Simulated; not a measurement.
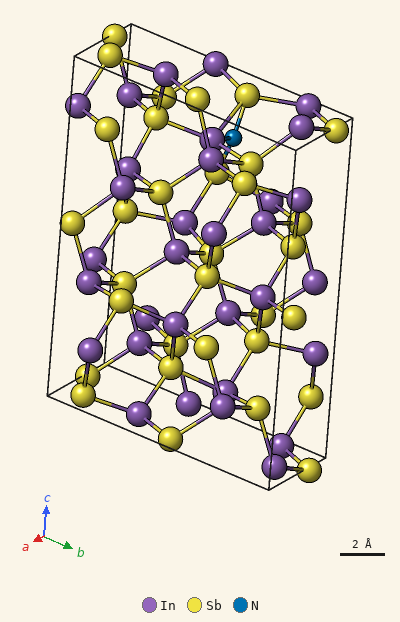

**Figure 1.** The structure as given in the input (ball-and-stick view of the cell of the calculation, seen slightly off an axis). An atom can appear more than once, as a periodic image. Near neighbours in the periodic cell (some may lie outside the picture): In has 4 Sb at 2.80 to 3.00 Å; In has 1 N at 2.11 Å and 4 Sb at 2.75 to 3.37 Å; Sb has 4 In at 2.75 to 2.92 Å; Sb has 4 In at 2.86 to 3.37 Å and 1 N at 2.06 Å; N has 1 In at 2.11 Å and 2 Sb at 2.06 Å.

# In24Sb24N (charge −1): single-point calculation (part 1 of 2)

In24Sb24N (defect cell, 49 atoms in the cell, total charge −1), computed with DFT PBE, scalar-relativistic, plane waves, PAW, spin-polarised.

The structure derives from a Materials Project entry.

## The input
```yaml
crystal:
  lattice:
    - [0.0, 8.005246, 7.616298]
    - [0.0, -8.005246, 7.616298]
    - [13.875285, 0.0, -7.616298]
  atoms:
    - { symbol: In, position: [0.0633662671, 0.3977156014, -0.0018513559] }
    - { symbol: In, position: [0.5810777055, 0.9172064481, 0.0057108796] }
    - { symbol: In, position: [0.4101113275, 0.2442318131, 0.1673878285] }
    - { symbol: In, position: [0.908457312, 0.7478237122, 0.1676078093] }
    - { symbol: In, position: [0.7416417472, 0.0808904915, 0.3326299342] }
    - { symbol: In, position: [0.2418590139, 0.5810448211, 0.3332987949] }
    - { symbol: In, position: [0.0761014686, 0.9100931144, 0.4988536685] }
    - { symbol: In, position: [0.5741695613, 0.4136220385, 0.4987514433] }
    - { symbol: In, position: [0.4083838379, 0.7447770995, 0.6598402072] }
    - { symbol: In, position: [0.8985518997, 0.2329090483, 0.6676701062] }
    - { symbol: In, position: [0.7626641574, 0.5772027167, 0.8330142379] }
    - { symbol: In, position: [0.2362796767, 0.0736511142, 0.8331606379] }
    - { symbol: In, position: [0.6656759272, 0.3264854152, 0.0054096276] }
    - { symbol: In, position: [0.1592391425, 0.8402370762, 0.0061538666] }
    - { symbol: In, position: [0.9989237102, 0.1717037939, 0.1815257717] }
    - { symbol: In, position: [0.4745159464, 0.651667138, 0.1414075076] }
    - { symbol: In, position: [0.3268816617, 0.9968733429, 0.3368515558] }
    - { symbol: In, position: [0.8235757638, 0.4935462047, 0.3303650085] }
    - { symbol: In, position: [0.6512665311, 0.8240108746, 0.4855501486] }
    - { symbol: In, position: [0.1671279159, 0.3438662847, 0.5261969535] }
    - { symbol: In, position: [0.9865300719, 0.6681865012, 0.6611896195] }
    - { symbol: In, position: [0.494316511, 0.1543007142, 0.6618168264] }
    - { symbol: In, position: [0.3990311017, 0.488723824, 0.8325298237], spin: 0.2 }
    - { symbol: In, position: [0.8146308179, 0.9893261014, 0.8334977166] }
    - { symbol: Sb, position: [0.7712219748, 0.10180955, 0.0092196608] }
    - { symbol: Sb, position: [0.2229573329, 0.5843878923, -0.0273587261], spin: 0.2 }
    - { symbol: Sb, position: [0.0949036729, 0.9369028364, 0.1716695695] }
    - { symbol: Sb, position: [0.5905379071, 0.4327768311, 0.1652105289] }
    - { symbol: Sb, position: [0.4202551987, 0.7584931583, 0.3174546427] }
    - { symbol: Sb, position: [0.9365648522, 0.2747179038, 0.3498425796] }
    - { symbol: Sb, position: [0.7568608663, 0.5989905854, 0.4954058494] }
    - { symbol: Sb, position: [0.2593742441, 0.1012118847, 0.5020351459] }
    - { symbol: Sb, position: [0.0841537881, 0.4462922455, 0.6951676019], spin: 0.2 }
    - { symbol: Sb, position: [0.596059481, 0.9259872594, 0.6576719091] }
    - { symbol: Sb, position: [0.4378848892, 0.2453273155, 0.8333611864] }
    - { symbol: Sb, position: [0.9373656368, 0.7723665653, 0.8336987979] }
    - { symbol: Sb, position: [0.3491022306, 0.0152970802, 0.0005288554] }
    - { symbol: Sb, position: [0.8448154487, 0.5161757761, 0.001421017] }
    - { symbol: Sb, position: [0.6778014561, 0.8467613683, 0.1678071861] }
    - { symbol: Sb, position: [0.1822374294, 0.3489065586, 0.1686069291] }
    - { symbol: Sb, position: [0.0116579497, 0.680480567, 0.3323947517] }
    - { symbol: Sb, position: [0.5124673096, 0.1813768471, 0.3339601787] }
    - { symbol: Sb, position: [0.3428760356, 0.5117616038, 0.4981818047] }
    - { symbol: Sb, position: [0.8469850008, 0.0134870516, 0.4972596244] }
    - { symbol: Sb, position: [0.67659144, 0.3477310237, 0.6647381816] }
    - { symbol: Sb, position: [0.1818653151, 0.8480829996, 0.6657791202] }
    - { symbol: Sb, position: [0.0065691632, 0.1710102371, 0.8328635554] }
    - { symbol: Sb, position: [0.542200392, 0.6998575711, 0.8326390977] }
    - { symbol: "N", position: [0.2169338082, 0.5374081469, 0.8339841406], spin: 0.2 }
magnetization:
  spin_polarized: true
total_charge: -1
basis:
  ecutwfc: 420
  fft_grid_basis: typed
kpoints:
  mp_grid: { grid: [1, 1, 1] }
hamiltonian:
  xc: pbe
  pseudopotentials: { kind: paw }
scf:
  occupations: { method: gaussian, width: 0.05 }
output:
  forces: true
  stress: false
  eigenvalues: true
  bader: true
  write_density: true
  volumetric_format: npy
  populations: true
```

Hardware: 8 threads of Arm Neoverse V2, 24 GiB of memory available, shared host.

Run as:
```bash
dft run input.yaml --threads 8 --pin off --max-ram 16384MiB --backend cpu --events-out ev --progress --plain --runs-dir out
```

## The program's output
```
Engine: dft, aarch64-unknown-linux-gnu
Pseudopotentials: kind: paw
Pseudopotential: In, paw, valence charge 13, recommended cutoff 420 eV (normal), In.paw
Pseudopotential: Sb, paw, valence charge 15, recommended cutoff 420 eV (normal), Sb.paw
Pseudopotential: N, paw, valence charge 5, recommended cutoff 420 eV (normal), N.paw
Functional definition: PBE
  parameter kappa = 0.804
  parameter beta = 0.06672455060314922
  exchange = pbe_x(kappa = kappa, mu = beta*pi^2/3)
  correlation = pbe_c(beta = beta)
Crystal: 49 atoms, lattice volume = 1691.962 Å³
Basis set: ecut = 420 eV, 33113 PW (Γ), exchange–correlation on 150×150×216 points (8 copies of the dense FFT grid, shifted against one another)
Bands: 408, of which v1, the nominal top of the filled ones, is band 339 counted from 1 (338 counted from 0)
Symmetry: 1 space group operations
Space group: P1 (ITA 1), of the structure as read, at distance tolerance 1.2e-4 Å
Magnetic group: BNS 1.1 (UNI 1), of the structure as read, at distance tolerance 1.2e-4 Å
k-points: 1
Non-local potential: In, projectors of the file, l = 0: 2, l = 1: 2, l = 2: 2, l = 3: 2
Non-local potential: Sb, projectors of the file, l = 0: 2, l = 1: 2, l = 2: 2, l = 3: 2
Non-local potential: N, projectors of the file, l = 0: 2, l = 1: 2, l = 2: 1
PAW form: soft (Blöchl's): semilocal exchange-correlation on the pseudo side does not see the compensation charge
PAW one-centre angular grid: In, 590 points (default); XC on 64 Gauss nodes
PAW one-centre angular grid: Sb, 590 points (default); XC on 64 Gauss nodes
PAW one-centre angular grid: N, 110 points (default); XC on 64 Gauss nodes
Initial density: superposition of atomic densities (chi_scale 0.1, normalization cell, long waves kept (reshape's long-wave potential 0.37 eV rms))
Starting moments: Σ|m| = 0.8 μB on 4 of 49 sites
Initial wavefunctions: pseudopotential atomic-orbital guess
Functional: x = pbe(κ = 0.804, μ = 0.2195149727645171), c = pbe(β = 0.06672455060314922)
SCF iter   1: F=—  HF=-290359.658192 eV  |F-HF|=—  |Δ(HF+E_count)|=         —  Δρ=1.29e-2 (↑1.29e-2 ↓1.21e-2)  dr2=3.32e1  dr2_m=9.10e-2  M=0.000 μB ∫|m|=0.307 μB  β_m=0.30  ethr=3.10e-3  ⟨swp⟩=6.0  Hψ=3224  notcnv=0  defer=18
preconditioner: auto → Resta (q_TF=auto, 2.343 Å⁻¹)  ε∞=3.2  [insulator: Δε(μ)=0.253 eV  Ē_g=12.727 eV  σ=0.050 eV  W_gap=1.00  n_scr=362 (ndim 8)  ℏωp=18.9 eV  f_vac=0.036  D(μ)=0.04/eV (n_scr^D=0)  ε∞_Penn≈3.2]
spin=Collinear: Resta preconditioning applied to the charge; magnetization (m = ρ↑ − ρ↓) channel mixes plain (no charge-response kernel on spin).
SCF iter   2: F=—  HF=-290356.022828 eV  |F-HF|=—  |Δ(HF+E_count)|=    3.64e0  Δρ=9.77e-3 (↑9.25e-3 ↓9.77e-3)  dr2=7.34e0  dr2_m=5.26e-2  M=0.000 μB ∫|m|=0.113 μB  β_m=0.30  ethr=3.10e-3  ⟨swp⟩=3.0  Hψ=966  notcnv=0  defer=124
SCF iter   3: F=—  HF=-290355.165174 eV  |F-HF|=—  |Δ(HF+E_count)|=   8.58e-1  Δρ=6.45e-3 (↑6.38e-3 ↓6.45e-3)  dr2=3.02e0  dr2_m=2.66e-2  M=0.000 μB ∫|m|=0.099 μB  β_m=0.30  ethr=1.08e-3  ⟨swp⟩=2.0  Hψ=1392  notcnv=0  defer=124
SCF iter   4: F=—  HF=-290354.876182 eV  |F-HF|=—  |Δ(HF+E_count)|=   2.89e-1  Δρ=2.99e-3 (↑2.99e-3 ↓2.87e-3)  dr2=5.23e-1  dr2_m=1.38e-2  M=0.005 μB ∫|m|=0.081 μB  β_m=0.30  ethr=4.45e-4  ⟨swp⟩=3.0  Hψ=1156  notcnv=0  defer=124
SCF iter   5: F=—  HF=-290354.887463 eV  |F-HF|=—  |Δ(HF+E_count)|=   1.13e-2  Δρ=1.30e-3 (↑9.69e-4 ↓1.30e-3)  dr2=1.11e-1  dr2_m=7.33e-3  M=0.004 μB ∫|m|=0.063 μB  β_m=0.30  ethr=7.72e-5  ⟨swp⟩=2.0  Hψ=1392  notcnv=0  defer=124
SCF iter   6: F=—  HF=-290354.899103 eV  |F-HF|=—  |Δ(HF+E_count)|=   1.16e-2  Δρ=8.40e-4 (↑8.40e-4 ↓5.48e-4)  dr2=2.92e-2  dr2_m=3.87e-3  M=0.002 μB ∫|m|=0.053 μB  β_m=0.30  ethr=1.64e-5  ⟨swp⟩=2.0  Hψ=1384  notcnv=0  defer=124
SCF iter   7: F=—  HF=-290354.906232 eV  |F-HF|=—  |Δ(HF+E_count)|=   7.13e-3  Δρ=5.08e-4 (↑5.08e-4 ↓4.31e-4)  dr2=6.16e-3  dr2_m=2.10e-3  M=0.002 μB ∫|m|=0.043 μB  β_m=0.30  ethr=4.30e-6  ⟨swp⟩=2.0  Hψ=1130  notcnv=0  defer=124
Mixer restart at iter 7: flushing history
spin-set hold released at iteration 7 (site moments contracting): the magnetisation degrees of freedom join the quasi-Newton model from the next iteration; the mixer history was flushed
SCF iter   8: F=—  HF=-290354.909000 eV  |F-HF|=—  |Δ(HF+E_count)|=   2.77e-3  Δρ=3.49e-4 (↑3.49e-4 ↓3.43e-4)  dr2=3.65e-3  dr2_m=1.16e-3  M=0.001 μB ∫|m|=0.036 μB  β_m=0.65  ethr=9.09e-7  ⟨swp⟩=2.0  Hψ=953  notcnv=0  defer=124
SCF iter   9: F=—  HF=-290354.915468 eV  |F-HF|=—  |Δ(HF+E_count)|=   6.47e-3  Δρ=2.32e-4 (↑2.32e-4 ↓1.35e-4)  dr2=4.15e-3  dr2_m=4.37e-5  M=0.000 μB ∫|m|=0.013 μB  β_m=0.54  ethr=5.39e-7  ⟨swp⟩=2.5  Hψ=1133  notcnv=0  defer=124
SCF iter  10: F=—  HF=-290354.915784 eV  |F-HF|=—  |Δ(HF+E_count)|=   3.16e-4  Δρ=5.44e-5 (↑4.33e-5 ↓5.44e-5)  dr2=2.46e-4  dr2_m=1.44e-5  M=-0.000 μB ∫|m|=0.007 μB  β_m=0.74  ethr=5.39e-7  ⟨swp⟩=2.0  Hψ=1131  notcnv=0  defer=124
SCF iter  11: F=—  HF=-290354.916198 eV  |F-HF|=—  |Δ(HF+E_count)|=   4.14e-4  Δρ=1.89e-5 (↑1.74e-5 ↓1.89e-5)  dr2=1.13e-4  dr2_m=1.13e-6  M=-0.000 μB ∫|m|=0.002 μB  β_m=0.71  ethr=3.63e-8  ⟨swp⟩=2.0  Hψ=1132  notcnv=0  defer=124
SCF iter  12: F=—  HF=-290354.916271 eV  |F-HF|=—  |Δ(HF+E_count)|=   7.35e-5  Δρ=6.77e-6 (↑6.09e-6 ↓6.77e-6)  dr2=5.19e-6  dr2_m=1.81e-7  M=-0.000 μB ∫|m|=0.001 μB  β_m=0.70  ethr=1.67e-8  ⟨swp⟩=2.0  Hψ=1011  notcnv=0  defer=124
SCF iter  13: F=—  HF=-290354.917226 eV  |F-HF|=—  |Δ(HF+E_count)|=   9.54e-4  Δρ=2.77e-6 (↑2.68e-6 ↓2.77e-6)  dr2=3.55e-7  dr2_m=6.74e-8  M=-0.000 μB ∫|m|=0.000 μB  β_m=0.85  ethr=7.65e-10  ⟨swp⟩=2.0  Hψ=1256  notcnv=0  defer=124
SCF iter  14: F=—  HF=-290354.917227 eV  |F-HF|=—  |Δ(HF+E_count)|=   1.10e-6  Δρ=1.20e-6 (↑1.20e-6 ↓8.87e-7)  dr2=1.47e-7  dr2_m=9.61e-9  M=-0.000 μB ∫|m|=0.000 μB  β_m=0.86  ethr=1.47e-11  ⟨swp⟩=13.0  Hψ=4172  notcnv=0
SCF iter  15: F=—  HF=-290354.917227 eV  |F-HF|=—  |Δ(HF+E_count)|=   9.90e-8  Δρ=5.37e-7 (↑2.88e-7 ↓5.37e-7)  dr2=2.14e-8  dr2_m=1.12e-9  M=-0.000 μB ∫|m|=0.000 μB  β_m=0.83  ethr=1.47e-11  ⟨swp⟩=5.0  Hψ=2525  notcnv=0
SCF iter  16: F=-290354.917227 eV  HF=-290354.917227 eV  |F-HF|=6.98e-10  |Δ(HF+E_count)|=   8.61e-9  Δρ=1.31e-7 (↑1.31e-7 ↓1.03e-7)  dr2=1.11e-9  dr2_m=8.73e-11  M=-0.000 μB ∫|m|=0.000 μB  ethr=3.15e-12  ⟨swp⟩=3.0  Hψ=1796  notcnv=0
SCF 1 converged in 16 iterations: F = -290354.917227 eV  dr2 = 1.11e-9
  greatest PAW one-centre occupation: 0.996 electrons in one spin orbital (limit 2), on the Sb atom at site 25 (counted from 0), in its partial waves of l = 2
```

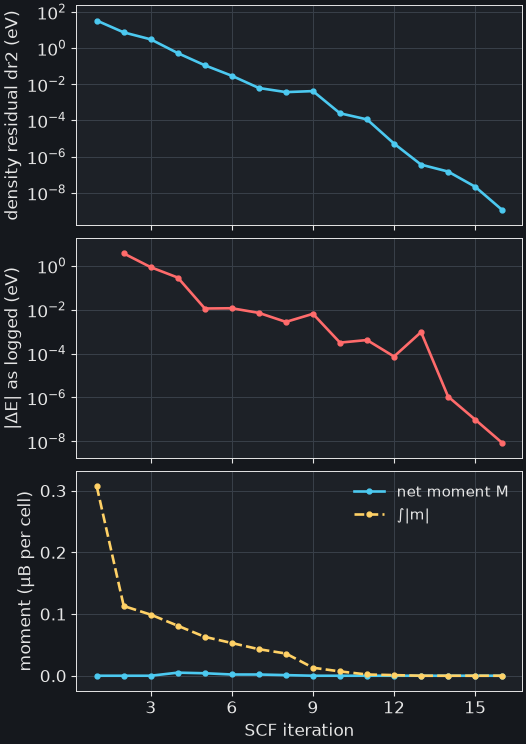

**Figure 2.** Convergence of the self-consistent field: density residual dr2, size of the energy change and magnetic moment against the SCF iteration. The residual falls almost steadily, with no more than small rises. The net moment stays at 0.0 μB per cell, and ∫|m| falls to zero.

```
WARN: the starting moments were not kept: the SCF closed with an absolute magnetisation of 2.4e-5 μB, where they sum to 0.8 μB in size (4 sites). That is at most 0.1 of that sum. Measured as dr2_m measures the in/out step, that magnetisation stands 4.2e-11 eV from none, at or under the dr2_threshold of 1.0e-7 eV: it is no larger than a step whose dr2_m would equal this threshold. The system may hold no moment; this SCF shows only that its start led to no more than that. To try another start: raise the starting moments (crystal.atoms[].spin, magnetization.per_species, magnetization.initial_magnetization, or on a non-collinear deck that types none of these the spinor_matrix: blocks that start its atoms; where the total moment is fixed, keep their sum and leave initial_magnetization as it is; typed ones take the place of any that the run laid by itself, positive ones on a crystal's lanthanoids without a Hubbard term where scf.initial_density.shell_occupations: [] is typed) or, if the notice of its spin-set hold's release reads "site moments contracting" or "site moments show no strong build", lengthen the hold (scf.mixing.spin_hold: { on: { confirm: 4 } }). Each may lead to a state that holds a moment. A second SCF, from the converged charge density, with the starting moments and any scf.initial_density.shell_occupations laid on it anew, would have followed, and was not run: the deck does not ask for one (magnetization.retry_lost_moments is false, the default). To let it run, set magnetization.retry_lost_moments: true and run the deck again, where that key's refused combinations let it; where memory then withholds it, that run's warning says so.
SCF converged after 16 iterations
Magnetization: -0.0000 μB (339.0000 up, 339.0000 down)
Absolute magnetization: 0.0000 μB (∫|ρ↑−ρ↓|, with the PAW one-centre terms)
Spin contamination: 0.0000 ħ² per cell (⟨S²⟩ above its minimum at these occupations)
Per-site moments (μB) at R_I (Å): [(-2.0180870070543545e-9, 1.1594288663097116), (1.1664675350512351e-8, 1.160840548843257), (1.5067102927871735e-8, 1.165646469568384), (-3.4958754665752456e-9, 1.1646124087586638), (3.355358052153449e-9, 1.162734723759126), (5.2258198070400585e-9, 1.162473900037233), (1.3734509832376661e-8, 1.1652373430891474), (-3.2842582384045977e-9, 1.1648687791489074), (1.1652793948422669e-8, 1.1605868134451824), (2.272527690588252e-11, 1.1594201489661893), (4.13923217355338e-8, 1.161836835078738), (-2.3242446413875227e-8, 1.1569822121387834), (3.4938314137810096e-8, 1.1570365629080823), (1.9600002477526256e-8, 1.1641259105024504), (4.3855087137333345e-8, 1.1663833327112392), (2.083568649187124e-8, 1.178696335407274), (3.29093939069286e-8, 1.1696967617150946), (3.337496062408607e-8, 1.1696274407460472), (4.392302587877971e-8, 1.166215290687823), (2.4595560389446525e-8, 1.1788918151489567), (1.909615549785606e-8, 1.1644631079201382), (3.5911332767384033e-8, 1.1560207022825062), (1.754654551858863e-8, 0.8719909652530443), (2.897757173657469e-8, 1.1602924434611486), (1.2814190692582897e-8, 1.1570365629080823), (1.276053083995217e-7, 0.8488378886180034), (-4.164262352973769e-8, 1.1641259105024504), (-1.1942175798291176e-7, 1.1656914048977443), (6.108653451547393e-9, 1.1696967617150946), (4.646707824647405e-9, 1.1696274407460472), (-3.939604953695644e-8, 1.1644631079201382), (-1.2031041180715673e-7, 1.165892537968102), (1.2739585415740647e-7, 0.8494965323359527), (1.1912734502174162e-8, 1.1560207022825062), (1.5413151766808182e-7, 1.1335938149606957), (-1.1797173500137819e-7, 1.1602924434611486), (5.0005962983342114e-8, 1.1628973009566328), (8.413972240426296e-8, 1.1594288663097116), (5.480907960011852e-8, 1.160840548843257), (7.836032925806332e-8, 1.1653019604777037), (3.274844671742928e-8, 1.162473900037233), (3.526096912762543e-8, 1.162734723759126), (5.7180123325272645e-8, 1.1605868134451824), (8.221985216959884e-8, 1.1652373430891474), (8.631691758863423e-8, 1.1594201489661893), (5.2538988392154894e-8, 1.1627591536198771), (-2.2655270528867566e-10, 1.1569822121387834), (-1.2447083838268688e-9, 1.1351852174909987), (-5.119730455227071e-6, 0.8488378886180034)]
Free energy (F): -290354.917227 eV
Harris-Foulkes:  -290354.917227 eV  (|F-HF|=6.98e-10)
Internal energy: -290354.914623 eV  (E = F + TS)
E sigma→0 (E₀):  -290354.915925 eV
Entropy (-TS):   -0.002604 eV (-0.053 meV/atom)
Fermi energy:    7.163241 eV
```

Run time: the run behind this (49 atoms in its input) took 87 s of wall time on 8 threads of Arm Neoverse V2. The machine was shared with other jobs. The program was a development build.
